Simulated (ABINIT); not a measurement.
# GeSe (Fm-3m) in ABINIT: settings compared

Aim: see how the results for GeSe move with the level of theory and the settings. Levels: LDA, PBEsol. Tasks: equation of state.

Everything below comes from runs of ABINIT 10.8.3 (patched build). Logs are shortened: lines on timing, memory, paths and dates and some standing lists are left out, and cuts for length are marked. The log counts tension as positive stress, the text compression.

**1. The structure**

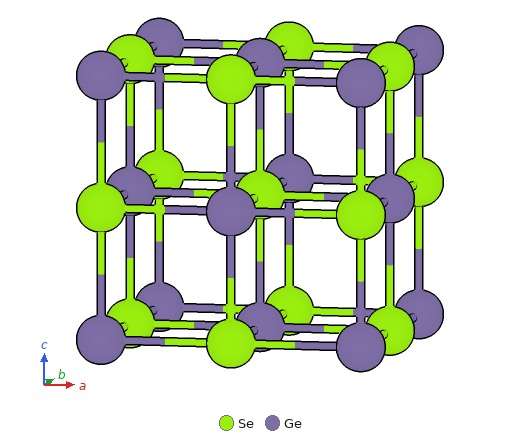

The structure, seen slightly off an axis (selenium green, germanium purple).

Measurements of this composition are mostly on another form, of space group No. 62.

**2. Equation of state, LDA**

run.abi reads:

```
ndtset 7
getwfk -1
scalecart1 3*0.9795861087
scalecart2 3*0.9864848297
scalecart3 3*0.9932883884
scalecart4 3*1.0000000000
scalecart5 3*1.0066227096
scalecart6 3*1.0131594038
scalecart7 3*1.0196128224

pp_dirpath "./"
pseudos "Se.LDA_PW-JTH.xml, Ge.LDA_PW-JTH.xml"

acell 7.5055258742 7.5055258742 7.5055258742
rprim
     0.0000000000     0.7071067812     0.7071067812
     0.7071067812     0.0000000000     0.7071067812
     0.7071067812     0.7071067812     0.0000000000
ntypat 2
znucl 34 32
natom 2
typat 1 2
xred
     0.5000000000     0.5000000000     0.5000000000
     0.0000000000     0.0000000000     0.0000000000

ecut 22.0
pawecutdg 44.0

kptopt 1
ngkpt 8 8 8
nshiftk 1
shiftk 0.0 0.0 0.0

ixc 7

nband 14
occopt 3
tsmear 0.00183747

nstep 100
tolvrs 1.0e-9

iomode 3
prtwf 1
prtden 0
prteig 0
prtebands 0
enunit 1
```

Potentials or basis: JTH PAW LDA v2.0.

On the command line:

```console
$ abinit run.abi > log 2>&1
```

run.abo:

```text
.Version 10.8.3 of ABINIT
 DATASET    1 : space group Fm -3 m (#225); Bravais cF (face-center cubic)
================================================================================
 Values of the parameters that define the memory need for DATASET  1.
     intxc =       0    ionmov =       0      iscf =      17    lmnmax =      18
     lnmax =       6     mgfft =      32  mpssoang =       3    mqgrid =    3001
     natom =       2  nloc_mem =       2    nspden =       1   nspinor =       1
    nsppol =       1      nsym =      48    n1xccc =       1    ntypat =       2
    occopt =       3   xclevel =       1
       mpw =        1397          nfft =       32768          nkpt =          29
 PAW method is used; the additional fine FFT grid is defined by:
   mgfftf=        45    nfftf =     91125
================================================================================
================================================================================
[... 71 lines left out ...]
 DATASET    7 : space group Fm -3 m (#225); Bravais cF (face-center cubic)
================================================================================
 Values of the parameters that define the memory need for DATASET  7.
     intxc =       0    ionmov =       0      iscf =      17    lmnmax =      18
     lnmax =       6     mgfft =      36  mpssoang =       3    mqgrid =    3001
     natom =       2  nloc_mem =       2    nspden =       1   nspinor =       1
    nsppol =       1      nsym =      48    n1xccc =       1    ntypat =       2
    occopt =       3   xclevel =       1
       mpw =        1587          nfft =       46656          nkpt =          29
 PAW method is used; the additional fine FFT grid is defined by:
   mgfftf=        48    nfftf =    110592
================================================================================
================================================================================

--------------------------------------------------------------------------------
------------- Echo of variables that govern the present computation ------------
--------------------------------------------------------------------------------
 -outvars: echo values of preprocessed input variables --------
            acell      7.5055258742E+00  7.5055258742E+00  7.5055258742E+00 Bohr
              amu      7.89600000E+01  7.26100000E+01
             ecut      2.20000000E+01 Hartree
           enunit           1
           getwfk          -1
              ixc           7
           jdtset        1    2    3    4    5    6    7
         kptrlatt        8    0    0      0    8    0      0    0    8
          kptrlen1     5.88184711E+01
          kptrlen2     5.92326993E+01
          kptrlen3     5.96412136E+01
          kptrlen4     6.00442070E+01
          kptrlen5     6.04418623E+01
          kptrlen6     6.08343530E+01
          kptrlen7     6.12218434E+01
            natom           2
            nband          14
           ndtset           7
            ngfft1         32      32      32
[... 151 lines left out ...]
iteration_state: {dtset: 1, }
solver: {iscf: 17, nstep: 100, nline: 4, wfoptalg: 10, }
tolerances: {tolvrs: 1.00E-09, }
...
[... 889 lines left out ...]
 getcut: wavevector=  0.0000  0.0000  0.0000  ngfft=  36  36  36
         ecut(hartree)=     22.000   => boxcut(ratio)=   2.24216

 getcut : COMMENT -
  Note that boxcut > 2.2 ; recall that boxcut=Gcut(box)/Gcut(sphere) = 2
  is sufficient for exact treatment of convolution.
  Such a large boxcut is a waste : you could raise ecut
  e.g. ecut=   27.650115 Hartrees makes boxcut=2

 Fine grid specifications (used for densities):

 getcut: wavevector=  0.0000  0.0000  0.0000  ngfft=  48  48  48
         ecut(hartree)=     44.000   => boxcut(ratio)=   2.11393
--------------------------------------------------------------------------------
[... 172 lines left out ...]
 getcut: wavevector=  0.0000  0.0000  0.0000  ngfft=  36  36  36
         ecut(hartree)=     22.000   => boxcut(ratio)=   2.22797

 getcut : COMMENT -
  Note that boxcut > 2.2 ; recall that boxcut=Gcut(box)/Gcut(sphere) = 2
  is sufficient for exact treatment of convolution.
  Such a large boxcut is a waste : you could raise ecut
  e.g. ecut=   27.301212 Hartrees makes boxcut=2

 Fine grid specifications (used for densities):

 getcut: wavevector=  0.0000  0.0000  0.0000  ngfft=  48  48  48
         ecut(hartree)=     44.000   => boxcut(ratio)=   2.10055
--------------------------------------------------------------------------------
[... 141 lines left out ...]
-Cartesian components of stress tensor (GPa)         [Pressure= -6.5430E+00 GPa]
- sigma(1 1)=  6.54295561E+00  sigma(3 2)=  0.00000000E+00
- sigma(2 2)=  6.54295561E+00  sigma(3 1)=  0.00000000E+00
- sigma(3 3)=  6.54295561E+00  sigma(2 1)=  0.00000000E+00

== END DATASET(S) ==============================================================
================================================================================

 -outvars: echo values of variables after computation  --------
            acell      7.5055258742E+00  7.5055258742E+00  7.5055258742E+00 Bohr
           etotal1    -1.0551306444E+02
           etotal2    -1.0551304223E+02
           etotal3    -1.0551272243E+02
           etotal4    -1.0551215892E+02
           etotal5    -1.0551135851E+02
           etotal6    -1.0551035729E+02
           etotal7    -1.0550917202E+02
            fcart1    -0.0000000000E+00 -0.0000000000E+00 -0.0000000000E+00
                      -0.0000000000E+00 -0.0000000000E+00 -0.0000000000E+00
            fcart2    -0.0000000000E+00 -0.0000000000E+00 -0.0000000000E+00
                      -0.0000000000E+00 -0.0000000000E+00 -0.0000000000E+00
            fcart3    -0.0000000000E+00 -0.0000000000E+00 -0.0000000000E+00
                      -0.0000000000E+00 -0.0000000000E+00 -0.0000000000E+00
            fcart4    -0.0000000000E+00 -0.0000000000E+00 -0.0000000000E+00
                      -0.0000000000E+00 -0.0000000000E+00 -0.0000000000E+00
            fcart5    -0.0000000000E+00 -0.0000000000E+00 -0.0000000000E+00
                      -0.0000000000E+00 -0.0000000000E+00 -0.0000000000E+00
[... 38 lines left out ...]
                       0.0000000000E+00  0.0000000000E+00  0.0000000000E+00
           xangst1     2.7511221857E+00  2.7511221857E+00  2.7511221857E+00
                       0.0000000000E+00  0.0000000000E+00  0.0000000000E+00
           xangst2     2.7704969239E+00  2.7704969239E+00  2.7704969239E+00
                       0.0000000000E+00  0.0000000000E+00  0.0000000000E+00
           xangst3     2.7896044032E+00  2.7896044032E+00  2.7896044032E+00
                       0.0000000000E+00  0.0000000000E+00  0.0000000000E+00
           xangst4     2.8084536533E+00  2.8084536533E+00  2.8084536533E+00
                       0.0000000000E+00  0.0000000000E+00  0.0000000000E+00
           xangst5     2.8270532263E+00  2.8270532263E+00  2.8270532263E+00
                       0.0000000000E+00  0.0000000000E+00  0.0000000000E+00
           xangst6     2.8454112290E+00  2.8454112290E+00  2.8454112290E+00
                       0.0000000000E+00  0.0000000000E+00  0.0000000000E+00
           xangst7     2.8635353561E+00  2.8635353561E+00  2.8635353561E+00
                       0.0000000000E+00  0.0000000000E+00  0.0000000000E+00
             xred      5.0000000000E-01  5.0000000000E-01  5.0000000000E-01
                       0.0000000000E+00  0.0000000000E+00  0.0000000000E+00
 Calculation completed.
```

Run time: 99 s. Hardware: 1 thread of Arm Neoverse V2, shared host; peak memory 0.15 GiB.

Results:

```yaml
Equilibrium_volume: 21.00 Å³/atom
Bulk_modulus: 72 GPa
Pressure_derivative_of_the_bulk_modulus: "4.4 (rough: it moves with the points fitted)"
```

Energy against volume, from the lowest point:
```csv
volume (Å³/atom),energy (meV/atom)
20.822,0.00
21.265,0.30
21.708,4.65
22.151,12.32
22.594,23.21
23.037,36.83
23.481,52.96
```

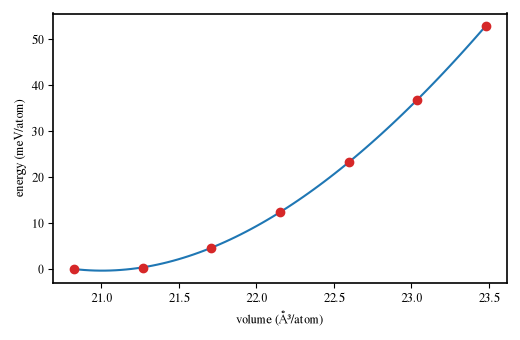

Energy against volume with the fitted curve.

Caveat: pressures at fixed basis lie under the slope of the energies.

**3. Equation of state, PBEsol**

Changes to run.abi since step 2:

```diff
@@ -11,3 +11,3 @@
 pp_dirpath "./"
-pseudos "Se.LDA_PW-JTH.xml, Ge.LDA_PW-JTH.xml"
+pseudos "Se.GGA_PBE-JTH.xml, Ge.GGA_PBE-JTH.xml"
 
@@ -28,2 +28,3 @@
 pawecutdg 44.0
+pawxcdev 0
 
@@ -34,3 +35,3 @@
 
-ixc 7
+ixc -116133
```

Potentials or basis: JTH PAW PBE v2.0.

On the command line:

```console
$ abinit run.abi > log 2>&1
```

run.abo:

```text
.Version 10.8.3 of ABINIT
 DATASET    1 : space group Fm -3 m (#225); Bravais cF (face-center cubic)
================================================================================
 Values of the parameters that define the memory need for DATASET  1.
     intxc =       0    ionmov =       0      iscf =      17    lmnmax =      18
     lnmax =       6     mgfft =      32  mpssoang =       3    mqgrid =    3001
     natom =       2  nloc_mem =       2    nspden =       1   nspinor =       1
    nsppol =       1      nsym =      48    n1xccc =       1    ntypat =       2
    occopt =       3   xclevel =       2
       mpw =        1397          nfft =       32768          nkpt =          29
 PAW method is used; the additional fine FFT grid is defined by:
   mgfftf=        45    nfftf =     91125
================================================================================
================================================================================
[... 71 lines left out ...]
 DATASET    7 : space group Fm -3 m (#225); Bravais cF (face-center cubic)
================================================================================
 Values of the parameters that define the memory need for DATASET  7.
     intxc =       0    ionmov =       0      iscf =      17    lmnmax =      18
     lnmax =       6     mgfft =      36  mpssoang =       3    mqgrid =    3001
     natom =       2  nloc_mem =       2    nspden =       1   nspinor =       1
    nsppol =       1      nsym =      48    n1xccc =       1    ntypat =       2
    occopt =       3   xclevel =       2
       mpw =        1587          nfft =       46656          nkpt =          29
 PAW method is used; the additional fine FFT grid is defined by:
   mgfftf=        48    nfftf =    110592
================================================================================
================================================================================

--------------------------------------------------------------------------------
------------- Echo of variables that govern the present computation ------------
--------------------------------------------------------------------------------
 -outvars: echo values of preprocessed input variables --------
            acell      7.5055258742E+00  7.5055258742E+00  7.5055258742E+00 Bohr
              amu      7.89600000E+01  7.26100000E+01
             ecut      2.20000000E+01 Hartree
           enunit           1
           getwfk          -1
              ixc     -116133
           jdtset        1    2    3    4    5    6    7
         kptrlatt        8    0    0      0    8    0      0    0    8
          kptrlen1     5.88184711E+01
          kptrlen2     5.92326993E+01
          kptrlen3     5.96412136E+01
          kptrlen4     6.00442070E+01
          kptrlen5     6.04418623E+01
          kptrlen6     6.08343530E+01
          kptrlen7     6.12218434E+01
            natom           2
            nband          14
           ndtset           7
            ngfft1         32      32      32
            ngfft2         32      32      32
            ngfft3         32      32      32
            ngfft4         32      32      32
            ngfft5         32      32      32
            ngfft6         36      36      36
            ngfft7         36      36      36
          ngfftdg1         45      45      45
          ngfftdg2         48      48      48
          ngfftdg3         48      48      48
          ngfftdg4         48      48      48
          ngfftdg5         48      48      48
          ngfftdg6         48      48      48
          ngfftdg7         48      48      48
             nkpt          29
            nstep         100
             nsym          48
           ntypat           2
           occopt           3
[... 104 lines left out ...]
 getcut: wavevector=  0.0000  0.0000  0.0000  ngfft=  45  45  45
         ecut(hartree)=     44.000   => boxcut(ratio)=   2.00418

--- Pseudopotential description ------------------------------------------------
- pspini: atom type   1  psp file is ./Se.GGA_PBE-JTH.xml
 Pseudopotential format is: paw10
 basis_size (lnmax)=  4 (lmn_size=  8), orbitals=   0   0   1   1
 Spheres core radius: rc_sph= 2.21132333
 Shapefunction is BESSEL type: shapef(r,l)=aa(1,l)*jl(q(1,l)*r)+aa(2,l)*jl(q(2,l)*r)
 Radius for shape functions =  2.00656599
 Compensation charge density is not taken into account in XC energy/potential

- pspini: atom type   2  psp file is ./Ge.GGA_PBE-JTH.xml
 Pseudopotential format is: paw10
 basis_size (lnmax)=  6 (lmn_size= 18), orbitals=   0   0   1   1   2   2
 Spheres core radius: rc_sph= 2.30476891
 Shapefunction is SIN type: shapef(r)=[sin(pi*r/rshp)/(pi*r/rshp)]**2
 Radius for shape functions =  1.99988291
 Compensation charge density is not taken into account in XC energy/potential

   1.02915514E+03                                ecore*ucvol(ha*bohr**3)
--------------------------------------------------------------------------------

================================================================================

--- !BeginCycle
iteration_state: {dtset: 1, }
solver: {iscf: 17, nstep: 100, nline: 4, wfoptalg: 10, }
tolerances: {tolvrs: 1.00E-09, }
...
[... 873 lines left out ...]
 getcut: wavevector=  0.0000  0.0000  0.0000  ngfft=  36  36  36
         ecut(hartree)=     22.000   => boxcut(ratio)=   2.24216

 getcut : COMMENT -
  Note that boxcut > 2.2 ; recall that boxcut=Gcut(box)/Gcut(sphere) = 2
  is sufficient for exact treatment of convolution.
  Such a large boxcut is a waste : you could raise ecut
  e.g. ecut=   27.650115 Hartrees makes boxcut=2

 Fine grid specifications (used for densities):

 getcut: wavevector=  0.0000  0.0000  0.0000  ngfft=  48  48  48
         ecut(hartree)=     44.000   => boxcut(ratio)=   2.11393
--------------------------------------------------------------------------------
[... 169 lines left out ...]
 getcut: wavevector=  0.0000  0.0000  0.0000  ngfft=  36  36  36
         ecut(hartree)=     22.000   => boxcut(ratio)=   2.22797

 getcut : COMMENT -
  Note that boxcut > 2.2 ; recall that boxcut=Gcut(box)/Gcut(sphere) = 2
  is sufficient for exact treatment of convolution.
  Such a large boxcut is a waste : you could raise ecut
  e.g. ecut=   27.301212 Hartrees makes boxcut=2

 Fine grid specifications (used for densities):

 getcut: wavevector=  0.0000  0.0000  0.0000  ngfft=  48  48  48
         ecut(hartree)=     44.000   => boxcut(ratio)=   2.10055
--------------------------------------------------------------------------------
[... 141 lines left out ...]
-Cartesian components of stress tensor (GPa)         [Pressure= -5.1348E+00 GPa]
- sigma(1 1)=  5.13477921E+00  sigma(3 2)=  0.00000000E+00
- sigma(2 2)=  5.13477921E+00  sigma(3 1)=  0.00000000E+00
- sigma(3 3)=  5.13477921E+00  sigma(2 1)=  0.00000000E+00

== END DATASET(S) ==============================================================
================================================================================

 -outvars: echo values of variables after computation  --------
            acell      7.5055258742E+00  7.5055258742E+00  7.5055258742E+00 Bohr
           etotal1    -1.0515686470E+02
           etotal2    -1.0515718746E+02
           etotal3    -1.0515720015E+02
           etotal4    -1.0515695646E+02
           etotal5    -1.0515646556E+02
           etotal6    -1.0515576293E+02
           etotal7    -1.0515486711E+02
            fcart1    -0.0000000000E+00 -0.0000000000E+00 -0.0000000000E+00
                      -0.0000000000E+00 -0.0000000000E+00 -0.0000000000E+00
            fcart2    -0.0000000000E+00 -0.0000000000E+00 -0.0000000000E+00
                      -0.0000000000E+00 -0.0000000000E+00 -0.0000000000E+00
            fcart3    -0.0000000000E+00 -0.0000000000E+00 -0.0000000000E+00
                      -0.0000000000E+00 -0.0000000000E+00 -0.0000000000E+00
            fcart4    -0.0000000000E+00 -0.0000000000E+00 -0.0000000000E+00
                      -0.0000000000E+00 -0.0000000000E+00 -0.0000000000E+00
            fcart5    -0.0000000000E+00 -0.0000000000E+00 -0.0000000000E+00
                      -0.0000000000E+00 -0.0000000000E+00 -0.0000000000E+00
[... 38 lines left out ...]
                       0.0000000000E+00  0.0000000000E+00  0.0000000000E+00
           xangst1     2.7511221857E+00  2.7511221857E+00  2.7511221857E+00
                       0.0000000000E+00  0.0000000000E+00  0.0000000000E+00
           xangst2     2.7704969239E+00  2.7704969239E+00  2.7704969239E+00
                       0.0000000000E+00  0.0000000000E+00  0.0000000000E+00
           xangst3     2.7896044032E+00  2.7896044032E+00  2.7896044032E+00
                       0.0000000000E+00  0.0000000000E+00  0.0000000000E+00
           xangst4     2.8084536533E+00  2.8084536533E+00  2.8084536533E+00
                       0.0000000000E+00  0.0000000000E+00  0.0000000000E+00
           xangst5     2.8270532263E+00  2.8270532263E+00  2.8270532263E+00
                       0.0000000000E+00  0.0000000000E+00  0.0000000000E+00
           xangst6     2.8454112290E+00  2.8454112290E+00  2.8454112290E+00
                       0.0000000000E+00  0.0000000000E+00  0.0000000000E+00
           xangst7     2.8635353561E+00  2.8635353561E+00  2.8635353561E+00
                       0.0000000000E+00  0.0000000000E+00  0.0000000000E+00
             xred      5.0000000000E-01  5.0000000000E-01  5.0000000000E-01
                       0.0000000000E+00  0.0000000000E+00  0.0000000000E+00
 Calculation completed.
```

Run time: 2.4 min. Hardware: 1 thread of Arm Neoverse V2, shared host; peak memory 0.16 GiB.

Results:

```yaml
Equilibrium_volume: 21.51 Å³/atom
Bulk_modulus: 67 GPa
Pressure_derivative_of_the_bulk_modulus: "4.4 (rough: it moves with the points fitted)"
```

Energy against volume, from the lowest point:
| volume (Å³/atom) | energy (meV/atom) |
| --- | --- |
| 20.822 | 4.56 |
| 21.265 | 0.17 |
| 21.708 | 0.00 |
| 22.151 | 3.32 |
| 22.594 | 9.99 |
| 23.037 | 19.55 |
| 23.481 | 31.74 |

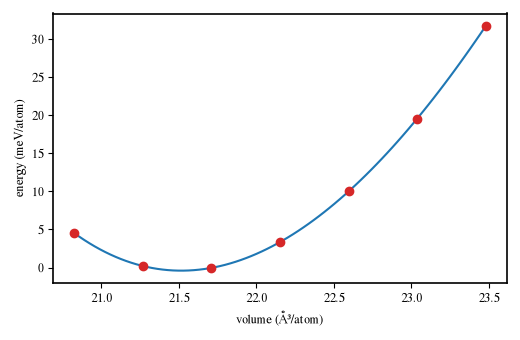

E(V) and its fit.

Caveat: pressures at fixed basis lie under the slope of the energies; the PAW data sets were made with another functional, which shifts forces and pressure a little.
